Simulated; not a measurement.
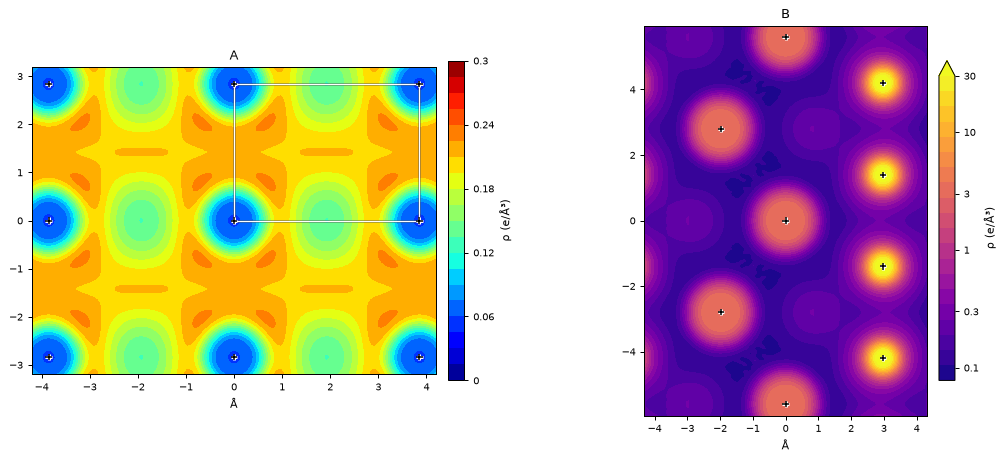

The valence pseudo-density of 2 systems, each on a plane through atoms (crosses mark nuclei in the plane).

These are results of an electronic-structure code, DFT r2SCAN, scalar-relativistic, plane waves, PAW, not measurements.

System 1: YGe$_{2}$, the (101) plane of the conventional cell. Space group Fd-3m; started from the cubic Laves (C15)_227 prototype, which need not be the ambient phase.

```
Y Ge
1.0
     7.92293    0.00000    0.00000
     0.00000    7.92293    0.00000
     0.00000    0.00000    7.92293
Y Ge
8 16
Direct
  0.00000 0.00000 0.00000
  0.50000 0.50000 0.00000
  0.50000 0.00000 0.50000
  0.00000 0.50000 0.50000
  0.25000 0.25000 0.25000
  0.75000 0.75000 0.25000
  0.75000 0.25000 0.75000
  0.25000 0.75000 0.75000
  0.62500 0.12500 0.12500
  0.12500 0.62500 0.12500
  0.12500 0.12500 0.62500
  0.62500 0.62500 0.62500
  0.62500 0.37500 0.37500
  0.12500 0.87500 0.37500
  0.12500 0.37500 0.87500
  0.62500 0.87500 0.87500
  0.87500 0.37500 0.12500
  0.37500 0.87500 0.12500
  0.37500 0.37500 0.62500
  0.87500 0.87500 0.62500
  0.87500 0.12500 0.37500
  0.37500 0.62500 0.37500
  0.37500 0.12500 0.87500
  0.87500 0.62500 0.87500
```

System 2: Al, the (100) plane of the calculation cell. Space group I4/mmm; a cell that goes back to a database of computed crystals (as listed there, or changed since), not necessarily the ambient phase; computed pressure about 3 GPa in this cell.

Match each panel to its system.

Answer. Panel A is system 2, Al: the plane holds Al. Al–Al (2.84 Å): the density is about 0.21 e/Å³ at the midpoint. Panel B is system 1, YGe$_{2}$: the plane holds Y and Ge. Y–Ge (3.28 Å): the density is about 0.13 e/Å³ at the midpoint.

Run times: of two timed runs behind this (r2SCAN cell relaxation; inputs of 2 to 6 atoms), the shorter took 5.4 s of wall time and the longer 80 s, on 1 to 8 threads of Arm Neoverse V1. Launch command of the longer: `dft run input.yaml --threads 1 --pin off --max-ram 2560MiB --backend cpu --events-out ev --progress --plain --runs-dir out`. The hosts were shared, and the program was a development build.
